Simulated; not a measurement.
**Mo$_{13}$HS$_{26}$ (cell with a defect): density, localisation and related maps**

The calculation's input:

```
crystal:
  lattice:
    - [-6.3703533152, -1.8389626007, 7.4383293001]
    - [4.7777649864, -4.5974065017, 7.4383293001]
    - [1.5925883288, 6.4363691023, 7.4383293001]
  atoms:
    - { symbol: Mo, position: [0.6920854471, 0.2305469856, 0.0767008317] }
    - { symbol: Mo, position: [0.9997777548, 0.9997777548, 0.9997777548] }
    - { symbol: Mo, position: [0.3843931394, 0.4613162163, 0.1536239086] }
    - { symbol: Mo, position: [0.769008524, 0.9228546779, 0.3074700625] }
    - { symbol: Mo, position: [0.4613162163, 0.1536239086, 0.3843931394] }
    - { symbol: Mo, position: [0.845931601, 0.6151623702, 0.5382392933] }
    - { symbol: Mo, position: [0.9228546779, 0.3074700625, 0.769008524] }
    - { symbol: Mo, position: [0.0767008317, 0.6920854471, 0.2305469856] }
    - { symbol: Mo, position: [0.1536239086, 0.3843931394, 0.4613162163] }
    - { symbol: Mo, position: [0.5382392933, 0.845931601, 0.6151623702] }
    - { symbol: Mo, position: [0.2305469856, 0.0767008317, 0.6920854471] }
    - { symbol: Mo, position: [0.6151623702, 0.5382392933, 0.845931601] }
    - { symbol: Mo, position: [0.3074700625, 0.769008524, 0.9228546779] }
    - { symbol: S, position: [0.0954408069, 0.6339023454, 0.4800561915] }
    - { symbol: S, position: [0.4031331146, 0.4031331146, 0.4031331146] }
    - { symbol: S, position: [0.7818943341, 0.8698701188, 0.563240713], spin: 0.143 }
    - { symbol: S, position: [0.1723638838, 0.3262100377, 0.7108254223] }
    - { symbol: S, position: [0.8731614811, 0.5521221821, 0.7848172078], spin: 0.143 }
    - { symbol: S, position: [0.2492869608, 0.01851773, 0.9415946531] }
    - { symbol: S, position: [0.3262100377, 0.7108254223, 0.1723638838] }
    - { symbol: S, position: [0.4800561915, 0.0954408069, 0.6339023454] }
    - { symbol: S, position: [0.5430377594, 0.7945042876, 0.8733746525], spin: 0.143 }
    - { symbol: S, position: [0.9415946531, 0.2492869608, 0.01851773] }
    - { symbol: S, position: [0.6339023454, 0.4800561915, 0.0954408069] }
    - { symbol: S, position: [0.01851773, 0.9415946531, 0.2492869608] }
    - { symbol: S, position: [0.7108254223, 0.1723638838, 0.3262100377] }
    - { symbol: S, position: [0.9553978229, 0.4938593614, 0.3400132075] }
    - { symbol: S, position: [0.2630901306, 0.2630901306, 0.2630901306] }
    - { symbol: S, position: [0.6477055152, 0.7246285921, 0.4169362844] }
    - { symbol: S, position: [0.0323208998, 0.1861670537, 0.5707824383] }
    - { symbol: S, position: [0.7246285921, 0.4169362844, 0.6477055152] }
    - { symbol: S, position: [0.1097593069, 0.8801312329, 0.7940227615], spin: 0.143 }
    - { symbol: S, position: [0.1861670537, 0.5707824383, 0.0323208998] }
    - { symbol: S, position: [0.3400132075, 0.9553978229, 0.4938593614] }
    - { symbol: S, position: [0.4169362844, 0.6477055152, 0.7246285921] }
    - { symbol: S, position: [0.7901458771, 0.1147190683, 0.8804615647], spin: 0.143 }
    - { symbol: S, position: [0.4938593614, 0.3400132075, 0.9553978229] }
    - { symbol: S, position: [0.8764972606, 0.8020459143, 0.1176718895], spin: 0.143 }
    - { symbol: S, position: [0.5707824383, 0.0323208998, 0.1861670537] }
    - { symbol: H, position: [0.8365872152, 0.8407063885, 0.8347461802], spin: 0.143 }
  host:
    lattice:
      - [1.5925883288, 0.9194813003, 7.4383293001]
      - [-1.5925883288, 0.9194813003, 7.4383293001]
      - [0.0, -1.8389626007, 7.4383293001]
    atoms:
      - { symbol: Mo, position: [0.9997777548, 0.9997777548, 0.9997777548] }
      - { symbol: S, position: [0.4031331146, 0.4031331146, 0.4031331146] }
      - { symbol: S, position: [0.2630901306, 0.2630901306, 0.2630901306] }
basis:
  ecutwfc: 420
  xc_grid: 2
kpoints:
  mp_grid: { grid: [2, 2, 2], shift: [0.5, 0.5, 0.5] }
hamiltonian:
  xc: pbe
scf:
  occupations: { method: gaussian, width: 0.01 }
output:
  forces: true
  stress: false
  eigenvalues: true
  populations: true
  charged_corrections:
    defect_position: [0.83894231, 0.83173077, 0.82932692]
    epsilon: [[12.8691, 0.0, 0.0], [0.0, 12.8691, 0.0], [0.0, 0.0, 3.2679]]
  write_density: true
  write_potential: true
  elf: true
  volumetric_format: npy
magnetization:
  spin_polarized: true
relax:
  adjacent_minimum: "off"
  f_tol: 0.025
  max_steps: 45
```

Launched as:

```sh
dft run input.yaml --threads 4 --pin off --max-ram 10240MiB --backend cpu --events-out ev --progress --plain --runs-dir out
```

The fields are those of the run's last geometry, not of the input's.

Spin-polarised.

Computed with an electronic-structure code, DFT PBE, scalar-relativistic, plane waves, PAW.

In a PAW calculation such maps are meaningful between the atoms, not at the nuclei.

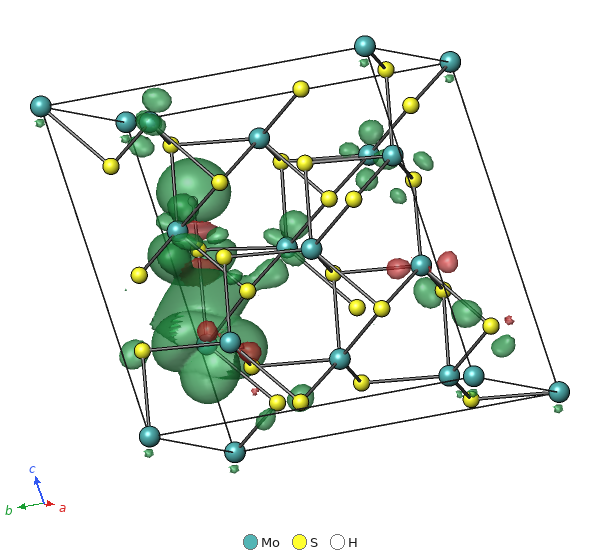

Figure 1. Isosurfaces of the spin density (up minus down) at +0.008 (green) and −0.008 e/Å³ (red), seen at an oblique angle. Sticks mark near contacts.

Question: Which atoms carry the moments, and with what signs?

Answer: The spin density sits on Mo: +0.4 μB in one cell of 40 atoms, with smaller moments on other sites: H (up to +0.07 μB): with much of the spin spread outside that site. The cell of the calculation (40 atoms) carries 1.0 μB of net spin moment.

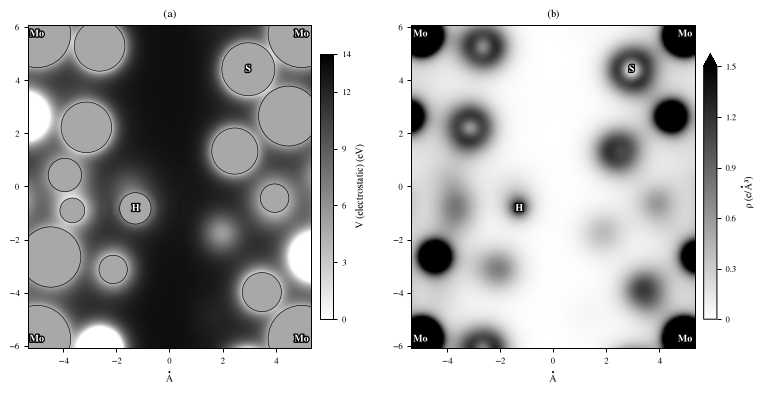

Figure 2. (a) electrostatic potential energy of an electron; (b) valence pseudo-density on the (101) plane of the calculation cell. Grey discs cover the atomic cores in the potential map.

Question: Interpret the plot.

Answer: The plane passes through Mo, S and H nuclei. Atoms just off the plane (Mo, 0.6 Å away and S, 0.3 Å away) can leave unmarked features too. Mo–S (2.41 Å): ρ is about 0.6 e/Å³ halfway. Between the atoms the lowest density in this plane is 0.003 e/Å³. Outside the cores the potential energy rises away from the atoms and is highest about 2.2 Å from the nearest atoms; its zero is arbitrary.

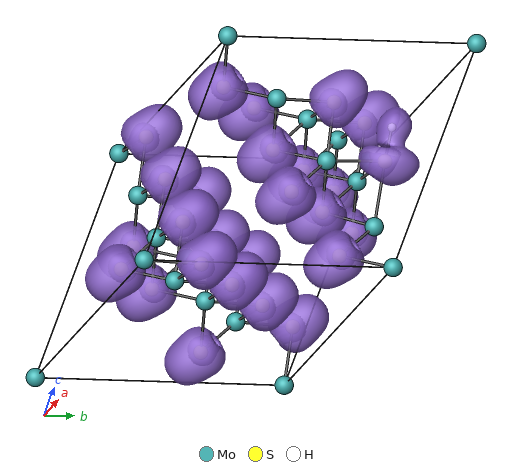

Figure 3. Isosurface of the electron localisation function at 0.75 (purple), seen at an oblique angle. Only the valence region is drawn (cores and ρ < 0.01 e/Å³ removed). Sticks mark near contacts.

Question: Describe the localisation domains.

Answer: The ELF exceeds this value in 25 regions wrapped around S (the valence shell of each) and one joined region spread over several atoms (H, S), in which their bonds and any lone pairs are merged, counted in one cell of 40 atoms. Any copies at cell faces, edges or corners count once.


S–H (1.41 Å): the ELF climbs to about 1 towards the hydrogen, as it does in any bond to H: an ordinary covalent bond to hydrogen. Mo–S (2.39 Å): the ELF peaks at about 0.85 in the valence shell of S, 0.8 Å from its nucleus, and is about 0.45 at the midpoint.

Question: Metal or insulator at this level of theory?

Answer: It is gapped, with a Kohn–Sham gap of 0.46 eV on the k-point mesh, an upper bound to the gap of this method.

Cost: the PBE relaxation behind this (40 atoms in its input) took 7 min on 4 threads of AMD EPYC 9R45 (Zen 5), with a peak memory of 3.8 GiB. The machine was shared, so the time is rough. The program was a development build.
